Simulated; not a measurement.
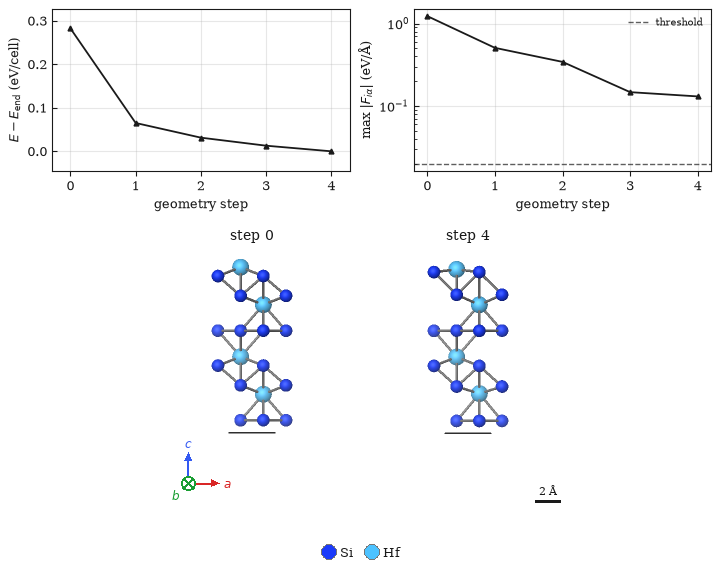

First and last geometry of a relaxation of a slab of composition HfSi₂ (cut from the Cmcm phase), with the history of the run. The picture is a ball-and-stick view of the cell of the calculation, outlined in the plane, without the vacuum, seen along the b axis.

Case: (0 1 0) slab, atoms relaxed. The slab is the (0 1 0) face of HfSi2.

These are results of DFT PBEsol, scalar-relativistic, plane waves, PAW, not measurements. (plane-wave cutoff 420 eV; k-point mesh 10 × 10 × 1; occupations gaussian; smearing width 0.1 eV; no spin polarisation; dipole correction; atoms relaxed in a fixed cell; force threshold 0.02 eV/Å; at most 60 steps)

What do the curves and the structures tell?

The run was cut off at its time limit before the relaxation converged, so the last structure is only a point on the way. The atom that moves furthest relative to the structure's centre is a Si atom (0.32 Å along the normal (+c)). By element the largest moves are Si 0.32 Å, Hf 0.18 Å. The lattice vectors keep their values. Near-neighbour distances that change, for instance: Hf–Si 2.931 → 3.192 Å, Hf–Si 2.931 → 2.732 Å, Si–Si 2.411 → 2.569 Å, Hf–Hf 3.511 → 3.370 Å. Bond angles that change, for instance: Si–Hf–Si 149.2° → 170.3°, Si–Hf–Si 102.5° → 114.1°, Si–Hf–Si 77.0° → 83.8°. Over 4 geometry steps the energy falls by 0.283 eV per cell of the calculation. Largest force component: 1.2 eV/Å at the start, 0.13 eV/Å at the end.

| step | E − E(0), meV/atom | largest force component, eV/Å |
| --- | --- | --- |
| 0 | 0.00 | 1.2291 |
| 1 | -18.12 | 0.5068 |
| 2 | -20.93 | 0.3425 |
| 3 | -22.47 | 0.1470 |
| 4 | -23.55 | 0.1306 |

Run time: the PBEsol relaxation behind this (12 atoms in its input) was stopped at its time limit after 38 min of wall time on one thread of Intel Xeon at 2.5 GHz (Skylake/Cascade Lake), with a peak memory of 1 GiB. Launch command: `dft run input.yaml --threads 1 --pin off --max-ram 2560MiB --backend cpu --events-out ev --progress --plain --runs-dir out`. The host was shared, so the time is rough. The program was a development build.
